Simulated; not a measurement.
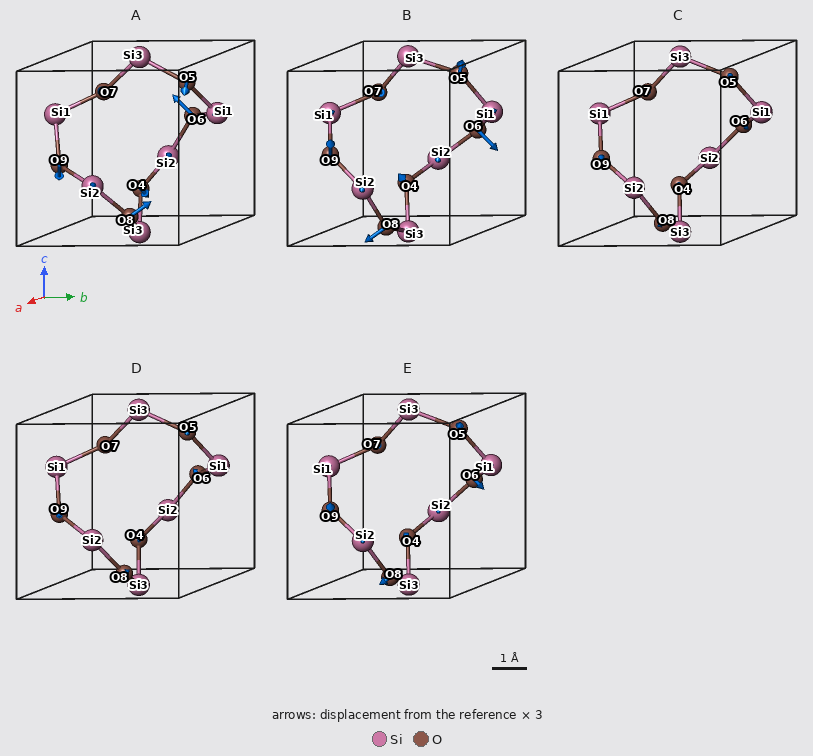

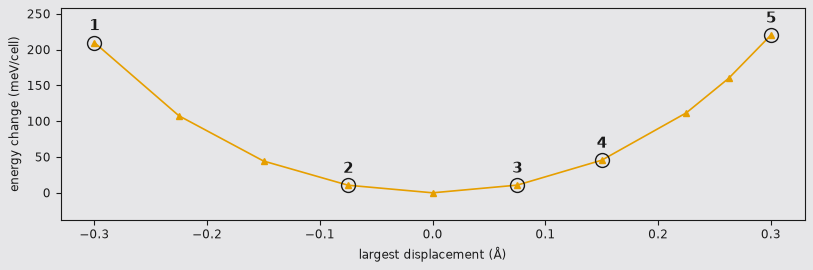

Energy scan for crystalline SiO₂ (P3_221), in which a normal mode at the zone centre (one arbitrary combination within a set of 2 degenerate modes) is frozen in with the cell fixed, the amplitude being the largest displacement of an atom. The frames are shuffled; the numbered points of the plot belong to them. A ball-and-stick model of the cell of the calculation, seen from a free direction. Blue arrows: displacements from the reference.

The calculation used an electronic-structure code, DFT PBE+D3(BJ), scalar-relativistic, plane waves, PAW. Settings: plane-wave cutoff 420 eV; k-point mesh 6 × 6 × 4; occupations gaussian; smearing width 0.05 eV; no spin polarisation. Energies (free energies at the smearing named) are counted from the relaxed crystal.

Question: Which frame belongs to which numbered point?

Answer: Point 1 is frame A (the amplitude −0.30 Å, 209.9 meV/cell); 2 is frame D (the amplitude −0.075 Å, 10.6 meV/cell); 3 is frame C (the amplitude 0.075 Å, 10.7 meV/cell); 4 is frame E (the amplitude 0.15 Å, 45.6 meV/cell); 5 is frame B (the amplitude 0.30 Å, 220.4 meV/cell). The harmonic wavenumber of the mode is 128 cm⁻¹, a stable vibration. The lowest computed point lies at the amplitude 0.00 Å (0.0 meV/cell). At the ends of the scan the energy is 209.9 meV/cell (−0.30 Å) and 220.4 meV/cell (0.30 Å). The well is nearly symmetric.

Wall times, where recorded: PBE+D3(BJ) single point (10 runs, 9 atoms), 2.5 to 5.5 s each; PBE+D3(BJ) phonon run, 48 s. They ran on 2 threads of Intel Xeon 6975P-C (Granite Rapids). Launch command: `dft run input.yaml --threads 2 --pin off --max-ram 5120MiB --backend cpu --events-out ev --progress --plain --runs-dir out`. The times give a sense of scale, and aren't a controlled comparison. The hosts were shared, and the program was a development build.
